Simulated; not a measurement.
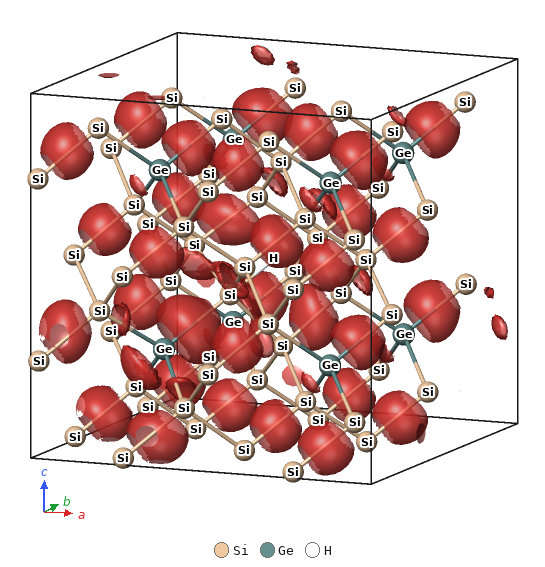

Interstitial H in Si7Ge (64-site supercell, charge +1 at the neutral defect's positions). Change of density from the neutral defect, for each electron removed, positive where density is lost: red surfaces at +0.002, none at −0.002 1/Å³, in the supercell (defect at the centre) seen slightly off an axis (the regions close to the nuclei are left out). Cores are masked to 0.8 Å (Si), 0.8 Å (Ge) and 0.4 Å (H).

Host space group P-43m; k mesh 1×1×1 (Γ alone, too coarse to place levels well against the band edges), Gaussian smearing of 0.05 eV; spin-polarised; the charge is compensated by a uniform background, with no correction for the cell's size. The H atom has relaxed 0.8 Å away from where it was put; distances are from its end position. The host cell comes from a database of computed structures, not from a measurement. The defect started at one place with small seeded moments; other sites and spin states weren't tried.

Theory: DFT PBE, scalar-relativistic, plane waves, PAW.

The plotted fields are those of the smooth pseudo-waves, so they aren't physical inside the PAW spheres.

### Does the defect hold the charge?

The map is the change of the whole density, so it holds the host's screening as well as the carrier: under 10 % of it stands above the even share that like atoms far from the site hold, and under 10 % lies on the two atoms within 2.1 Å of the site, out of 65.
Shares are sums over atomic cells sized by the Bader volumes.
Neither charge state keeps a moment in this calculation; in the one with an odd electron count both spins share partly filled bands, which isn't shown to be the ground state.
The neutral cell has no gap at its Fermi level: its highest electrons sit in a partly filled band, so moments needn't be whole; PBE's narrow gaps, its spreading of carriers and the small cell can add to this.

Run times: 2.2 min (charged defect), 4.5 s (perfect supercell) and 2.3 min (neutral defect), on 8 threads of Arm Neoverse V2 (shared host).
